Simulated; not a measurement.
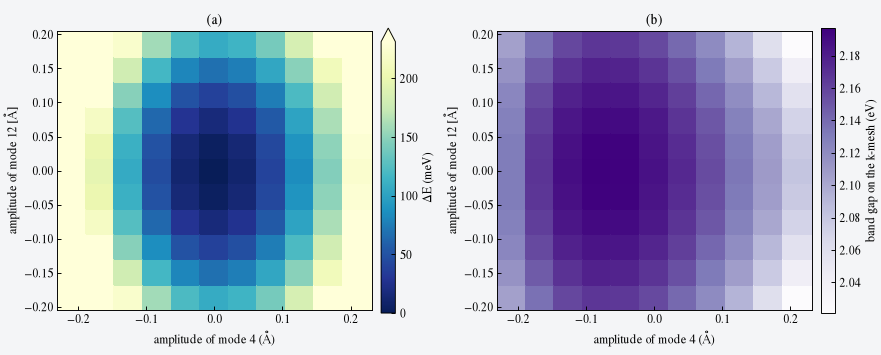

Nb₂O₅ (C2/m, No. 12; 7 atoms in the cell). 
- The energy is mapped over two normal modes frozen in (zone-centre modes of the 7-atom cell of this scan).
- Coordinates scanned: (1) amplitude of mode 4 (119 cm⁻¹), largest displacement; (2) amplitude of mode 12 (294 cm⁻¹), largest displacement.
- Nothing is relaxed (the cell and all other modes fixed).
- Grid: 11 × 11 points; 66 points were computed and 55 follow by symmetry.
- Points are written as (first, second).
- All energies are given in meV per cell relative to the lowest grid point.
- These are results of DFT PBEsol, scalar-relativistic, plane waves, PAW, not measurements. Settings: cutoff 520 eV, k-mesh 8×8×8, gaussian smearing 0.05 eV, no spin polarisation.

Panel (a) is the energy; panel (b) is the computed band gap on the k-mesh, in eV.

The picture shows one coloured cell a grid point, one colour for all values above the top of the scale.

**How does the band gap on the k-mesh vary over the map, and what is it at the lowest grid point?**

It runs from 2.02 eV at (0.210 Å, −0.186 Å) to 2.20 eV at (−0.084 Å, 0.000 Å). At the lowest grid point, (0.000 Å, 0.000 Å), it is 2.19 eV.

PAW datasets: the set soft_1.

Timing: the run behind this (7 atoms in its input) took 16 min (wall time) on 4 threads of Arm Neoverse V2. Launch command: `dft run input.yaml --threads 4 --pin off --max-ram 8192MiB --backend cpu --events-out ev --progress --plain --runs-dir out`. The host was shared with other jobs. The program was a development build.
